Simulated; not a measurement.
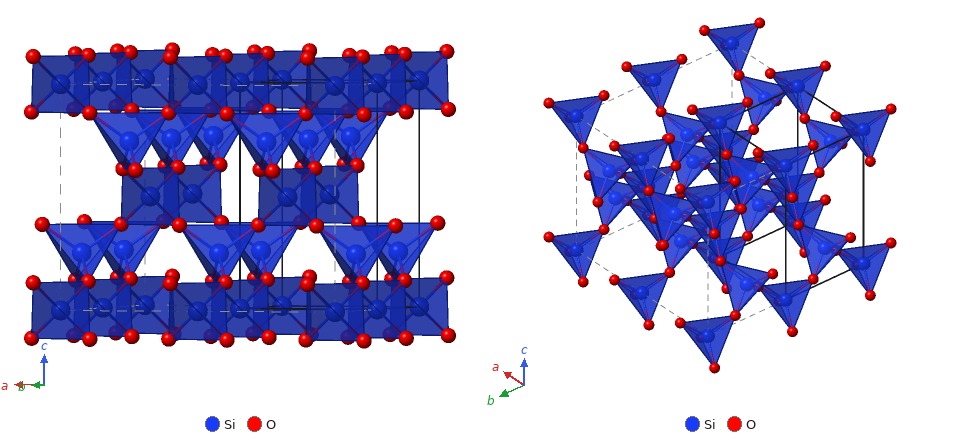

Polyhedra are drawn about Si (bonds: O–Si below 1.8 Å); other atoms are plain spheres. Two views of the same piece.

System SiO2 (space group I-42d, No. 122); source of the atomic positions: a calculation's input that goes back to an entry of the Crystallography Open Database (an earlier step may have relaxed or displaced it).

Sharing among the drawn polyhedra:

```json
{"site": "Si", "polyhedron": "SiO4 tetrahedron", "corner-sharing neighbours": "4", "edge-sharing": "0", "face-sharing": "0", "bond (Å)": "1.62"}
```

They form a three-dimensional framework of corner-sharing tetrahedra.

The PBEsol single point behind this (18 atoms in its input) took 1.4 s on 4 threads of Intel Xeon Platinum 8488C (Sapphire Rapids). The host was shared, so the time is rough. The program was a development build.
